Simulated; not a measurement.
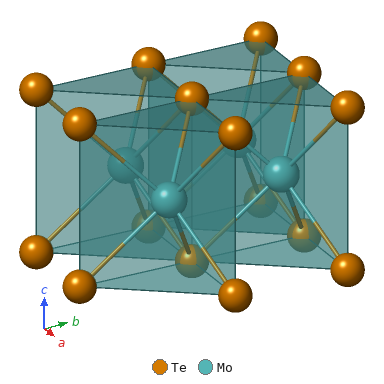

System: Te₂Mo (a slab or sheet, periodic in two directions). The picture shows the slab (repeated in the plane, vacuum cut away).

The given structure:
```yaml
crystal:
  lattice:
    - [3.50390, 0.00000, 0.00000]
    - [-1.75190, 3.03450, 0.00000]
    - [0.00000, 0.00000, 33.27020]
  atoms:
    - { symbol: Te, position: [0.33333, 0.66667, 0.44539] }
    - { symbol: Mo, position: [0.66667, 0.33333, 0.50000] }
    - { symbol: Te, position: [0.33333, 0.66667, 0.55461] }
```

Computed with an electronic-structure code: a free-standing sheet under strain in its plane, atoms relaxed at each strain, energy counts from the given unstrained cell, the sheet is isolated along c, plane waves with PAW datasets, Γ-centred k mesh. Level: PBE with D3(BJ), no spin polarisation.

- wave cutoff: 420 eV
- k mesh: 12×12×1
- occupations: Gaussian
- smearing width: 0.02 eV
- boundary: isolated
- strain kind: along y

Describe the result: the energy change against strain. The strain takes the values −2, 0, 2, 5 %.

The energy rises on both sides of the starting structure, which is therefore the lowest of these points. The energy change is 12.59 meV/cell at strain −2 % and 66.10 meV/cell at 5 %; the lowest computed point is at strain 0 % (0.00 meV/cell).

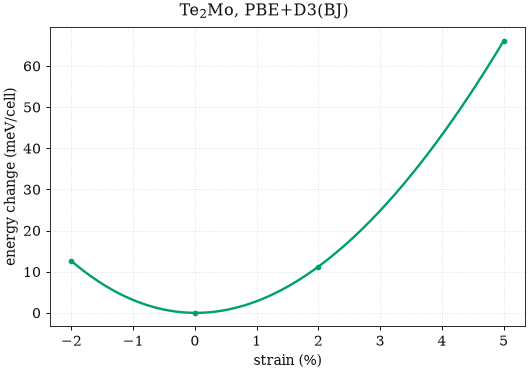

Wall times with 3 atoms in the input: PBE+D3(BJ) cell relaxation, 55 s; PBE+D3(BJ) relaxation (3 runs), 68 s to 2 min each. They ran on 2 threads of Arm Neoverse V2. Launch command: `dft run input.yaml --threads 2 --pin off --max-ram 5120MiB --backend cpu --events-out ev --progress --plain --runs-dir out`. The times give a sense of scale, and aren't a controlled comparison. The hosts were shared with other jobs. The program was a development build.
